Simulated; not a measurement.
System: C, space group P6_3/mmc (No. 194).

The given structure:
```xyz
4
Lattice="2.5116 0.0000 0.0000 -1.2558 2.1751 0.0000 0.0000 0.0000 4.1804" Properties=species:S:1:pos:R:3 pbc="T T T"
C     0.0000    1.4501    0.2622
C     1.2558    0.7250    2.3524
C     0.0000    1.4501    1.8279
C     1.2558    0.7250    3.9181
```

How it was computed, with an electronic-structure code: biaxial strain in the xy plane and strain along z of a crystal, fractional coordinates fixed, by plane-wave density functional theory with PAW datasets, free energies less that of the undisturbed cell. Level: PBE, no spin polarisation.

wave cutoff 420 eV; k mesh 12×12×6; occupations Gaussian; smearing width 0.05 eV; k shift (0, 0, 0) (mesh steps); start relaxed.

Predict the map of the energy change over strain zz and strain xx = yy. The grid: strain zz −0.08, −0.04, 0, 0.04, 0.08 ; strain xx = yy −0.08, −0.04, 0, 0.04, 0.08.

At the origin the energy is lower than all eight neighbouring grid points, so a minimum lies at or close to the given structure. The energy change is least, 0 meV/atom, at strain zz of 0 and strain xx = yy of 0, and largest, 555 meV/atom, at strain zz of −0.08 and strain xx = yy of −0.08. Near the origin the softest direction lies along strain zz; the curvature across the valley is 2.0 times that along it.

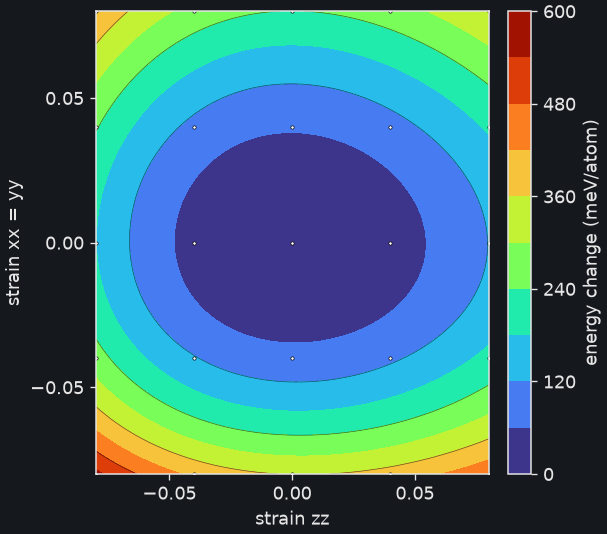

Run times: 25 of the runs behind this (PBE single point; inputs of 4 atoms) needed 0.82 to 1.9 s of wall time each (median 1.2 s), on 2 threads of Intel Xeon Platinum 8259CL (Skylake/Cascade Lake). Launch command: `dft run input.yaml --threads 2 --pin off --max-ram 5120MiB --backend cpu --events-out ev --progress --plain --runs-dir out`. The hosts were shared, so the times are rough. The program was a development build.
